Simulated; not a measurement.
# ZnCr2S4 (Kalininite): a series of runs

Runs on ZnCr2S4 (Kalininite), each read by itself: gap and moments.

Program: an electronic-structure code. Level of theory: DFT PBE+U, scalar-relativistic, plane waves, PAW. These are calculated values, not measurements.

### Step 1. Starting point

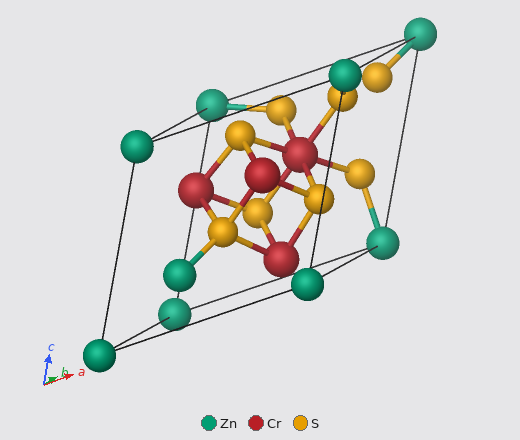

The starting structure, seen slightly off an axis (zinc teal, chromium red, sulfur amber). Atoms on the faces are drawn again on the opposite ones.

Coordinates:

```cif
data_structure
_symmetry_space_group_name_H-M 'Fd-3m:1'
_symmetry_Int_Tables_number 227
_cell_length_a 10.1347
_cell_length_b 10.1347
_cell_length_c 10.1347
_cell_angle_alpha 90.000
_cell_angle_beta 90.000
_cell_angle_gamma 90.000
_cell_volume 1040.95
loop_
_atom_site_label
_atom_site_type_symbol
_atom_site_symmetry_multiplicity
_atom_site_Wyckoff_symbol
_atom_site_fract_x
_atom_site_fract_y
_atom_site_fract_z
_atom_site_occupancy
Zn1 Zn 8 b 0.00000 0.00000 0.50000 1
Cr1 Cr 16 c 0.12500 0.12500 0.12500 1
S1 S 32 e 0.38461 0.88461 0.38461 1
```

### Step 2. Coarse mesh, to find the state of the open shells

The input, input.yaml:

```yaml
crystal:
  lattice:
    - [0.0, 5.0673348467, 5.0673348467]
    - [5.0673348467, 0.0, 5.0673348467]
    - [5.0673348467, 5.0673348467, 0.0]
  atoms:
    - { symbol: Zn, position: [0.0, 0.0, 0.0] }
    - { symbol: Zn, position: [0.25, 0.25, 0.25] }
    - { symbol: Cr, position: [0.625, 0.625, 0.625], spin: 3.0 }
    - { symbol: Cr, position: [0.125, 0.625, 0.625], spin: 3.0 }
    - { symbol: Cr, position: [0.625, 0.625, 0.125], spin: 3.0 }
    - { symbol: Cr, position: [0.625, 0.125, 0.625], spin: -3.0 }
    - { symbol: S, position: [0.3846098692, 0.3846098692, 0.3846098692] }
    - { symbol: S, position: [0.4038296076, 0.8653901308, 0.8653901308] }
    - { symbol: S, position: [0.3846098692, 0.3846098692, 0.8461703924] }
    - { symbol: S, position: [0.8653901308, 0.4038296076, 0.8653901308] }
    - { symbol: S, position: [0.8461703924, 0.3846098692, 0.3846098692] }
    - { symbol: S, position: [0.8653901308, 0.8653901308, 0.8653901308] }
    - { symbol: S, position: [0.3846098692, 0.8461703924, 0.3846098692] }
    - { symbol: S, position: [0.8653901308, 0.8653901308, 0.4038296076] }
basis:
  ecutwfc: 420
  ecutrho_ratio: 4
kpoints:
  mp_grid: { grid: [3, 3, 3] }
hamiltonian:
  xc: pbe
  hubbard: { sites: [{ species: Cr, l: d, u_eff: 3.7 }] }
scf:
  occupations: { method: gaussian, width: 0.05 }
output:
  forces: true
  stress: true
  eigenvalues: true
  populations: true
  hubbard: { sites: [{ species: Cr, l: d }] }
magnetization:
  spin_polarized: true
```

On the command line:

```
> dft run input.yaml --threads 8 --pin off --max-ram 22528MiB --backend cpu --events-out ev --progress --plain --runs-dir out
```

Standard output:

```text
Warning: RAYON_NUM_THREADS=8 ignored (pool sized by the plan → 8); use --threads N
Zn: projections on atomic orbitals take those of the free atom [Ar] 3d10 4s2, of charge +0.00 (hamiltonian.pseudopotentials.projection_atoms); the dataset's partial waves leave at most 6.8e-7 of an orbital's norm unspanned inside its sphere
Cr: projections on atomic orbitals take those of the free atom [Ne] 3s2 3p6 3d5 4s1, of charge +0.00 (hamiltonian.pseudopotentials.projection_atoms); the dataset's partial waves leave at most 7.0e-7 of an orbital's norm unspanned inside its sphere
S: projections on atomic orbitals take those of the free atom [Ne] 3s2 3p4, of charge +0.00 (hamiltonian.pseudopotentials.projection_atoms); the dataset's partial waves leave at most 1.6e-7 of an orbital's norm unspanned inside its sphere
Engine: dft, aarch64-unknown-linux-gnu
Pseudopotentials: kind: paw
Pseudopotential: Zn, paw, valence charge 12, recommended cutoff 420 eV (normal), Zn.paw
Pseudopotential: Cr, paw, valence charge 14, recommended cutoff 420 eV (normal), Cr.paw
Pseudopotential: S, paw, valence charge 6, recommended cutoff 420 eV (normal), S.paw
Functional definition: PBE
  parameter kappa = 0.804
  parameter beta = 0.06672455060314922
  exchange = pbe_x(kappa = kappa, mu = beta*pi^2/3)
  correlation = pbe_c(beta = beta)
Crystal: 14 atoms, lattice volume = 260.237 Å³
Basis set: ecut = 420 eV, 5029 PW (Γ), exchange–correlation on 96×96×96 points (8 copies of the dense FFT grid, shifted against one another)
Bands: 84, of which v1, the nominal top of the filled ones, is band 64 counted from 1 (63 counted from 0)
Symmetry: 12 space group operations
Space group: R-3m (ITA 166), of the structure as read, at distance tolerance 6.4e-5 Å
Magnetic group: BNS 166.97 (UNI 1327), of the structure as read, at distance tolerance 6.4e-5 Å
k-points: 6 of 27
Non-local potential: Zn, projectors of the file, l = 0: 2, l = 1: 2, l = 2: 3, l = 3: 1
Non-local potential: Cr, projectors of the file, l = 0: 3, l = 1: 2, l = 2: 3, l = 3: 1
Non-local potential: S, projectors of the file, l = 0: 2, l = 1: 2, l = 2: 2
PAW form: soft (Blöchl's): semilocal exchange-correlation on the pseudo side does not see the compensation charge
PAW one-centre angular grid: Zn, 590 points (default); XC on 64 Gauss nodes
PAW one-centre angular grid: Cr, 590 points (default); XC on 64 Gauss nodes
PAW one-centre angular grid: S, 110 points (default); XC on 64 Gauss nodes
Initial density: superposition of atomic densities (chi_scale 0.1, normalization cell, long waves kept (reshape's long-wave potential 0.01 eV rms))
Starting moments: Σ|m| = 12 μB on 4 of 14 sites
Initial wavefunctions: pseudopotential atomic-orbital guess
Functional: x = pbe(κ = 0.804, μ = 0.2195149727645171), c = pbe(β = 0.06672455060314922)
SCF iter   1: F=—  HF=-27364.458155 eV  |F-HF|=—  |Δ(HF+E_count)|=         —  Δρ=3.07e-2 (↑3.07e-2 ↓3.04e-2)  dr2=5.57e0  dr2_m=8.74e-1  M=6.000 μB ∫|m|=14.732 μB  β_m=1.00  ethr=3.10e-3  ⟨swp⟩=6.2  Hψ=3812  notcnv=0  defer=1
preconditioner: auto → Resta (q_TF=auto, 2.424 Å⁻¹)  ε∞=7.3  [insulator: Δε(μ)=0.845 eV  Ē_g=8.961 eV  σ=0.050 eV  W_gap=1.00  n_scr=58 (ndim 8)  ℏωp=22.6 eV  f_vac=0.000  D(μ)=0.00/eV (n_scr^D=0)  ε∞_Penn≈7.3]
spin=Collinear: Resta preconditioning applied to the charge; magnetization (m = ρ↑ − ρ↓) channel mixes plain (no charge-response kernel on spin).
SCF iter   2: F=—  HF=-27366.505029 eV  |F-HF|=—  |Δ(HF+E_count)|=    2.05e0  Δρ=1.53e-2 (↑1.42e-2 ↓1.53e-2)  dr2=2.10e0  dr2_m=5.21e-2  M=6.000 μB ∫|m|=15.582 μB  β_m=1.00  ethr=3.10e-3  ⟨swp⟩=2.0  Hψ=1894  notcnv=0  defer=158
SCF iter   3: F=—  HF=-27366.865341 eV  |F-HF|=—  |Δ(HF+E_count)|=   3.60e-1  Δρ=7.16e-3 (↑7.16e-3 ↓7.02e-3)  dr2=5.35e-1  dr2_m=3.97e-3  M=6.000 μB ∫|m|=15.726 μB  β_m=1.00  ethr=1.64e-3  ⟨swp⟩=2.4  Hψ=1259  notcnv=0  defer=156
SCF iter   4: F=—  HF=-27367.185313 eV  |F-HF|=—  |Δ(HF+E_count)|=   3.20e-1  Δρ=2.15e-3 (↑2.15e-3 ↓2.11e-3)  dr2=4.40e-2  dr2_m=1.02e-3  M=6.000 μB ∫|m|=15.645 μB  β_m=0.30  ethr=4.18e-4  ⟨swp⟩=3.0  Hψ=1368  notcnv=0  defer=161
SCF iter   5: F=—  HF=-27367.435118 eV  |F-HF|=—  |Δ(HF+E_count)|=   2.50e-1  Δρ=1.34e-3 (↑1.34e-3 ↓1.31e-3)  dr2=1.05e-2  dr2_m=1.97e-3  M=6.000 μB ∫|m|=15.547 μB  β_m=0.30  ethr=3.44e-5  ⟨swp⟩=2.3  Hψ=1369  notcnv=0  defer=162
SCF iter   6: F=—  HF=-27367.574274 eV  |F-HF|=—  |Δ(HF+E_count)|=   1.39e-1  Δρ=1.30e-3 (↑1.30e-3 ↓1.25e-3)  dr2=2.39e-3  dr2_m=3.30e-3  M=6.000 μB ∫|m|=15.449 μB  β_m=0.30  ethr=8.19e-6  ⟨swp⟩=2.5  Hψ=1471  notcnv=0  defer=162
SCF iter   7: F=—  HF=-27367.651363 eV  |F-HF|=—  |Δ(HF+E_count)|=   7.71e-2  Δρ=1.52e-3 (↑1.52e-3 ↓1.32e-3)  dr2=1.06e-3  dr2_m=4.63e-3  M=6.000 μB ∫|m|=15.357 μB  β_m=0.30  ethr=1.87e-6  ⟨swp⟩=2.2  Hψ=1450  notcnv=0  defer=162
SCF iter   8: F=—  HF=-27367.695001 eV  |F-HF|=—  |Δ(HF+E_count)|=   4.36e-2  Δρ=1.50e-3 (↑1.50e-3 ↓1.34e-3)  dr2=5.95e-4  dr2_m=4.75e-3  M=6.000 μB ∫|m|=15.282 μB  β_m=0.30  ethr=8.27e-7  ⟨swp⟩=2.2  Hψ=1563  notcnv=0  defer=162
SCF iter   9: F=—  HF=-27367.720412 eV  |F-HF|=—  |Δ(HF+E_count)|=   2.54e-2  Δρ=1.35e-3 (↑1.35e-3 ↓1.31e-3)  dr2=1.06e-4  dr2_m=4.22e-3  M=6.000 μB ∫|m|=15.218 μB  β_m=0.30  ethr=4.65e-7  ⟨swp⟩=2.0  Hψ=1597  notcnv=0  defer=165
SCF iter  10: F=—  HF=-27367.735715 eV  |F-HF|=—  |Δ(HF+E_count)|=   1.53e-2  Δρ=1.26e-3 (↑1.22e-3 ↓1.26e-3)  dr2=3.32e-5  dr2_m=3.67e-3  M=6.000 μB ∫|m|=15.162 μB  β_m=0.30  ethr=8.25e-8  ⟨swp⟩=2.8  Hψ=1752  notcnv=0  defer=165
[... 5 lines left out ...]
SCF iter  16: F=—  HF=-27367.764915 eV  |F-HF|=—  |Δ(HF+E_count)|=   1.20e-3  Δρ=1.50e-3 (↑1.50e-3 ↓9.30e-4)  dr2=1.16e-2  dr2_m=1.75e-3  M=6.000 μB ∫|m|=14.889 μB  β_m=0.30  ethr=2.59e-8  ⟨swp⟩=2.7  Hψ=1687  notcnv=0  defer=165
Mixer restart at iter 16: flushing history
spin-set hold released at iteration 16 (site moments' squared step at or under half its running peak, from the soft ceiling on): the magnetisation degrees of freedom join the quasi-Newton model from the next iteration; the mixer history was flushed
SCF iter  17: F=—  HF=-27367.764226 eV  |F-HF|=—  |Δ(HF+E_count)|=   6.89e-4  Δρ=5.47e-4 (↑5.47e-4 ↓4.35e-4)  dr2=3.28e-4  dr2_m=5.20e-4  M=6.000 μB ∫|m|=14.888 μB  β_m=0.36  ethr=2.59e-8  ⟨swp⟩=3.0  Hψ=2087  notcnv=0  defer=165
SCF iter  18: F=—  HF=-27367.765009 eV  |F-HF|=—  |Δ(HF+E_count)|=   7.83e-4  Δρ=4.44e-4 (↑4.44e-4 ↓3.87e-4)  dr2=1.29e-4  dr2_m=3.88e-4  M=6.000 μB ∫|m|=14.863 μB  β_m=0.38  ethr=2.59e-8  ⟨swp⟩=2.6  Hψ=1689  notcnv=0  defer=165
SCF iter  19: F=—  HF=-27367.765964 eV  |F-HF|=—  |Δ(HF+E_count)|=   9.56e-4  Δρ=2.45e-4 (↑2.45e-4 ↓2.19e-4)  dr2=1.47e-5  dr2_m=1.23e-4  M=6.000 μB ∫|m|=14.818 μB  β_m=0.70  ethr=2.59e-8  ⟨swp⟩=3.0  Hψ=1856  notcnv=0  defer=165
SCF iter  20: F=—  HF=-27367.766350 eV  |F-HF|=—  |Δ(HF+E_count)|=   3.86e-4  Δρ=1.45e-4 (↑6.12e-5 ↓1.45e-4)  dr2=9.58e-5  dr2_m=7.08e-6  M=6.000 μB ∫|m|=14.766 μB  β_m=0.57  ethr=1.15e-8  ⟨swp⟩=3.2  Hψ=2105  notcnv=0  defer=165
SCF iter  21: F=—  HF=-27367.766329 eV  |F-HF|=—  |Δ(HF+E_count)|=   2.09e-5  Δρ=3.56e-5 (↑3.56e-5 ↓1.40e-5)  dr2=5.50e-6  dr2_m=6.36e-7  M=6.000 μB ∫|m|=14.763 μB  β_m=0.73  ethr=1.15e-8  ⟨swp⟩=2.0  Hψ=1610  notcnv=0  defer=165
SCF iter  22: F=—  HF=-27367.766330 eV  |F-HF|=—  |Δ(HF+E_count)|=   6.05e-7  Δρ=1.52e-5 (↑1.30e-5 ↓1.52e-5)  dr2=1.69e-6  dr2_m=9.03e-8  M=6.000 μB ∫|m|=14.763 μB  β_m=0.66  ethr=4.30e-9  ⟨swp⟩=2.0  Hψ=1295  notcnv=0  defer=165
SCF iter  23: F=—  HF=-27367.766330 eV  |F-HF|=—  |Δ(HF+E_count)|=   2.47e-7  Δρ=6.11e-6 (↑6.11e-6 ↓2.67e-6)  dr2=1.92e-7  dr2_m=1.08e-8  M=6.000 μB ∫|m|=14.763 μB  β_m=0.63  ethr=1.32e-9  ⟨swp⟩=2.0  Hψ=1488  notcnv=0  defer=165
SCF iter  24: F=-27367.766330 eV  HF=-27367.766330 eV  |F-HF|=3.71e-10  |Δ(HF+E_count)|=   2.53e-8  Δρ=5.82e-7 (↑4.57e-7 ↓5.82e-7)  dr2=2.08e-9  dr2_m=2.40e-10  M=6.000 μB ∫|m|=14.764 μB  ethr=7.81e-11  ⟨swp⟩=10.6  Hψ=4458  notcnv=0
SCF 1 converged in 24 iterations: F = -27367.766330 eV  dr2 = 2.08e-9
WARN: an SCF from ferromagnetic starting moments (0.00, 0.00, 3.16, 3.16, 3.16, 3.11, 0.00, 0.00, 0.00, 0.00, 0.00, 0.00, 0.00, 0.00 Bohr magnetons, atom by atom) was not made, by what the run has read of turns of its moments that order reads lower: the deck asks for what bars it, or types moments that do (magnetization.spin_polarized, in the input reference, names some of the keys), or the run goes by scf.lower_state_search: light, the default, which as a rule tries one only behind a close that has lost an order of both signs, or on which an open d or half-filled 4f shell of a PAW file has lost a moment that was set nearer to Hund's than to what is left; or, under a Hubbard U, one that names an f shell that the input leaves bare beside given moments, or a larger moment for a shell of low spin that is given one. standard, with a start from the atoms, tries one behind each close (in a relaxation, ahead of its steps or at their end). To set out from that order, type those moments (crystal.atoms[].spin; where shells were raised to Hund's moment, beside crystal.symmetry.detect: false) under scf.lower_state_search: light. The bands of the close that named these starting moments, or of the one ahead of a search that led to it (under cold or Methfessel-Paxton smearing those of the Gaussian ahead of it) read a cost of -73.48 meV for the turn to them, carried on from a small turn (-73.48 by the pairs of d shells alone)
SCF converged after 24 iterations
Magnetization: 6.0000 μB (67.0000 up, 61.0000 down)
Absolute magnetization: 14.7646 μB (∫|ρ↑−ρ↓|, with the PAW one-centre terms)
Spin contamination: 3.5769 ħ² per cell (⟨S²⟩ above its minimum at these occupations)
Per-site moments (μB) at R_I (Å): [(8.756853706871738e-5, 0.9747002587147928), (8.756853706850512e-5, 0.9747002587147928), (2.962407093206329, 1.0065680036184919), (2.962407093206329, 1.0065680036184919), (2.962407093206331, 1.0065680036184919), (-2.9027285984952442, 1.0065680036184919), (-0.0536515486736366, 0.9747002587147928), (-0.05365154867363699, 0.9747002587147928), (-0.05365154867363666, 0.9747002587147928), (-0.14720842598180223, 0.9747002587147928), (-0.05365154867363671, 0.9747002587147928), (-0.053651548673637056, 0.9747002587147928), (-0.1472084259818024, 0.9747002587147928), (-0.053651548673636903, 0.9747002587147928)]
Free energy (F): -27367.766330 eV
Harris-Foulkes:  -27367.766330 eV  (|F-HF|=3.71e-10)
Internal energy: -27367.766330 eV  (E = F + TS)
E sigma→0 (E₀):  -27367.766330 eV
Fermi energy:    8.077624 eV
--- Per-component energies (eV) ---
  E_band       = -1112.538053
  E_kinetic    = 2477.598861
  E_local      = -12855.826327  (includes V_loc(G=0)·N_el)
  E_nonlocal   = 1780.610893
  E_hartree    = 5405.733131
  E_xc         = -1605.036991
  E_vxc        = -1509.162295  (∫ρ·V_xc dr)
  E_hubbard    = 7.827873  (on-site DFT+U / exact-exchange correction)
  E_vhub       = -18.640237  (the Hubbard potential's part of the band-sum identity)
  E_paw        = -13246.025301  (= ΣΔE_a)
  E_vpaw       = -1798.584383  (= ΣTr[D̂ρ^β])
  E_aug_tail   = 0.000805  (compensation charges beyond the density's cutoff)
  E_ewald      = -9332.649272
  E_smearing   = -0.000000  (= −TS)
  E_closure    = -0.000000  (closes the sum)
  Σ components = -27367.766330   (vs F -27367.766330, Δ=0.00e0)
--- Forces (eV/Å), atoms counted from 1 ---
  atom   1  Zn    -0.01529119     0.01529119    -0.01529119
  atom   2  Zn     0.01529119    -0.01529119     0.01529119
  atom   3  Cr     0.00000000     0.00000000     0.00000000
  atom   4  Cr     0.00000000     0.00000000     0.00000000
  atom   5  Cr     0.00000000     0.00000000     0.00000000
  atom   6  Cr     0.00000000    -0.00000000    -0.00000000
  atom   7  S     -0.05370431    -0.05784185    -0.05370431
  atom   8  S      0.05370431    -0.05370431    -0.05784185
  atom   9  S      0.05784185     0.05370431    -0.05370431
  atom  10  S      0.00888096    -0.00888096     0.00888096
  atom  11  S     -0.05370431     0.05370431     0.05784185
  atom  12  S      0.05370431     0.05784185     0.05370431
  atom  13  S     -0.00888096     0.00888096    -0.00888096
  atom  14  S     -0.05784185    -0.05370431     0.05370431
  max |Σ_I F_I| component: 3.47e-17 eV/Å
--- Stress (GPa, compression-positive) ---
       -0.029258       0.237712      -0.237712
        0.237712      -0.029258       0.237712
       -0.237712       0.237712      -0.029258
  P = ⅓ Tr σ = -0.0293 GPa (-0.293 kbar)
--- Band table (eV; the first three rows and the last of 12) ---
  k-point 0 ↑: bands = ["-65.2186", "-65.2176", "-65.2176", "-62.0579", "-36.5839", "-36.5718", "-36.5718", "-36.5521", "-36.5480", "-36.5480", "-36.5428", "-36.5428", "-36.5386", "-33.4827", "-33.4237", "-33.4237", "-5.9550", "-4.6656", "-4.3659", "-4.3659", "-4.3282", "-4.2553", "-4.2553", "-4.2452", "0.8985", "1.1686", "1.1686", "1.1686", "1.2094", "1.2094", "1.2338", "1.2346", "1.2346", "1.3022", "1.3022", "1.9469", "1.9675", "2.0831", "2.0831", "3.6724", "3.6724", "3.6768", "3.6768", "4.2317", "4.2317", "4.4087", "4.4312", "4.7253", "4.7253", "5.1953", "5.2449", "5.2710", "5.2710", "5.2987", "5.2987", "5.3068", "5.3851", "5.3851", "5.5409", "6.0456", "6.0456", "6.0587", "6.1613", "6.1613", "7.4886", "7.4969", "7.4969", "9.5596", "9.7368", "9.7368", "9.8190", "9.8190", "9.9153", "10.3894", "10.4825", "11.3774", "11.3774", "11.4695", "11.5852", "11.5852", "11.6889", "11.6889", "12.2032", "13.0980"]
[... 3 lines left out ...]
Occupation matrices written to <dir>
--- Löwdin populations: 14 sites ---
  site symbol       q [e]    m [muB]
     0     Zn     10.7238     0.0076
     1     Zn     10.7238     0.0076
     2     Cr     13.1691     3.3689
     3     Cr     13.1691     3.3689
     4     Cr     13.1691     3.3689
     5     Cr     13.1630    -3.2849
     6      S      6.6210    -0.0820
     7      S      6.6210    -0.0820
     8      S      6.6210    -0.0820
     9      S      6.6157    -0.2256
    10      S      6.6210    -0.0820
    11      S      6.6210    -0.0820
    12      S      6.6157    -0.2256
    13      S      6.6210    -0.0820
  spilling = 0.007224 (of n_electrons = 128.000000)
--- Occupation matrices: 4 shells (run DFT+U table (all-electron-ortho-atomic); ε = 1.96e-3) ---
  Cr2 d_3D: site group D3d (-3m)
  Cr2 d_3D up     Tr n = 3.9821  λ = 0.498 0.520 0.986 0.988 0.989  [x2-y2 0.75 (Eg 1.00) Eg(1.00) | z2 0.75 (Eg 1.00) Eg(1.00) | yz 0.42 (T2g 1.00) A1g(0.96) | 2× xz 0.42 (T2g 1.00) Eg(0.98)]
  Cr2 d_3D dn     Tr n = 0.6538  λ = 0.047 0.051 0.053 0.247 0.256  [xz 0.93 (T2g 1.00) A1g(0.59) | yz 0.47 (T2g 1.00) Eg(0.59) | yz 0.50 (T2g 1.00) Eg(1.00) | z2 0.75 (Eg 1.00) Eg(1.00) | x2-y2 0.75 (Eg 1.00) Eg(1.00)]
  Cr3 d_3D: site group D3d (-3m)
  Cr3 d_3D up     Tr n = 3.9821  λ = 0.498 0.520 0.986 0.988 0.989  [z2 1.00 (Eg 1.00) Eg(1.00) | x2-y2 1.00 (Eg 1.00) Eg(1.00) | xz 0.42 (T2g 1.00) A1g(0.96) | 2× xy 0.42 (T2g 1.00) Eg(0.98)]
  Cr3 d_3D dn     Tr n = 0.6538  λ = 0.047 0.051 0.053 0.247 0.256  [xy 0.93 (T2g 1.00) A1g(0.59) | xz 0.47 (T2g 1.00) Eg(0.59) | xz 0.50 (T2g 1.00) Eg(1.00) | x2-y2 1.00 (Eg 1.00) Eg(1.00) | z2 1.00 (Eg 1.00) Eg(1.00)]
  Cr4 d_3D: site group D3d (-3m)
  Cr4 d_3D up     Tr n = 3.9821  λ = 0.498 0.520 0.986 0.988 0.989  [x2-y2 0.75 (Eg 1.00) Eg(1.00) | z2 0.75 (Eg 1.00) Eg(1.00) | xz 0.42 (T2g 1.00) A1g(0.96) | 2× yz 0.42 (T2g 1.00) Eg(0.98)]
  Cr4 d_3D dn     Tr n = 0.6538  λ = 0.047 0.051 0.053 0.247 0.256  [yz 0.93 (T2g 1.00) A1g(0.59) | xz 0.47 (T2g 1.00) Eg(0.59) | xz 0.50 (T2g 1.00) Eg(1.00) | z2 0.75 (Eg 1.00) Eg(1.00) | x2-y2 0.75 (Eg 1.00) Eg(1.00)]
  Cr5 d_3D: site group D3d (-3m)
  Cr5 d_3D up     Tr n = 0.6808  λ = 0.048 0.051 0.051 0.266 0.266  [xz 0.33 (T2g 1.00) A1g(1.00) | 2× xz 0.33 (T2g 1.00) Eg(1.00) | 2× z2 0.50 (Eg 1.00) Eg(1.00)]
  Cr5 d_3D dn     Tr n = 3.9498  λ = 0.492 0.492 0.987 0.990 0.990  [2× z2 0.50 (Eg 1.00) Eg(1.00) | xz 0.33 (T2g 1.00) A1g(1.00) | 2× xz 0.33 (T2g 1.00) Eg(1.00)]
  Tr n, λ and their labels are of the run-group-symmetrised matrices; stabiliser: 12 of 96 elements of G0×{1,Θ} (closed), max defect 2.2e-15 at τ = 4.2e-4
```

Caution: the run may have ended on a state that is not the lowest.

It took 8.3 s on 8 threads of Arm Neoverse V1, shared host; peak memory 1.2 GiB.

[end of part 1 of 2]
